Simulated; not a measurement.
System: AlNi, space group Cmmm (No. 65).

Starting cell:
```
Ni Al
1.0
     1.93869   -1.95319    0.00000
     1.93869    1.95319    0.00000
     0.00000    0.00000    3.09943
Ni Al
1 1
Cartesian
  1.9387 0.0000 1.5497
  0.0000 0.0000 0.0000
```

Computed with an electronic-structure code: plane-wave DFT, collinear spins; energies at scaled volumes of the given cell, shape and fractions fixed, counted from the fit's minimum, third-order Birch-Murnaghan fit. Level: r2SCAN, collinear spin.

k mesh 10×10×9; occupations Fermi–Dirac; smearing width 0.05 eV; potentials built-in PAW; wave cutoff 500 eV; density cutoff 2000 eV.

Describe the result: the energy against volume. The volume takes the values 11.03, 11.27, 11.50, 11.74, 11.97, 12.21, 12.44 Å³/atom.

A third-order Birch–Murnaghan fit gives V0 = 11.79 Å³/atom, B0 = 175 GPa and B′ = 4.3. The energy is 29.54 meV/atom at volume 11.03 Å³/atom and 18.13 meV/atom at 12.44 Å³/atom; the lowest computed point is at volume 11.74 Å³/atom (0.11 meV/atom), and no other minimum shows.

| volume (Å³/atom) | energy (meV/atom) |
| --- | --- |
| 11.03 | 29.54 |
| 11.27 | 13.48 |
| 11.50 | 3.89 |
| 11.74 | 0.11 |
| 11.97 | 1.57 |
| 12.21 | 7.73 |
| 12.44 | 18.13 |

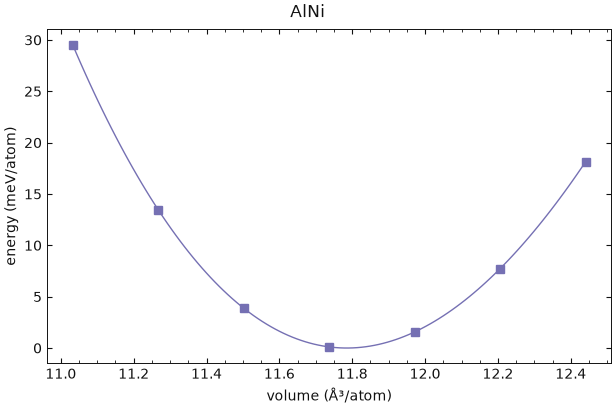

Limits of the calculation: state may lie high; the atomic fractions, and in a volume scan the shape, are frozen while scaling, which makes layered, chain and framework solids too stiff.

The r2SCAN equation of state behind this (2 atoms in its input) needed 69 s (wall time) on 2 threads of Intel Xeon 6975P-C (Granite Rapids). The host was shared, and the program was a development build.
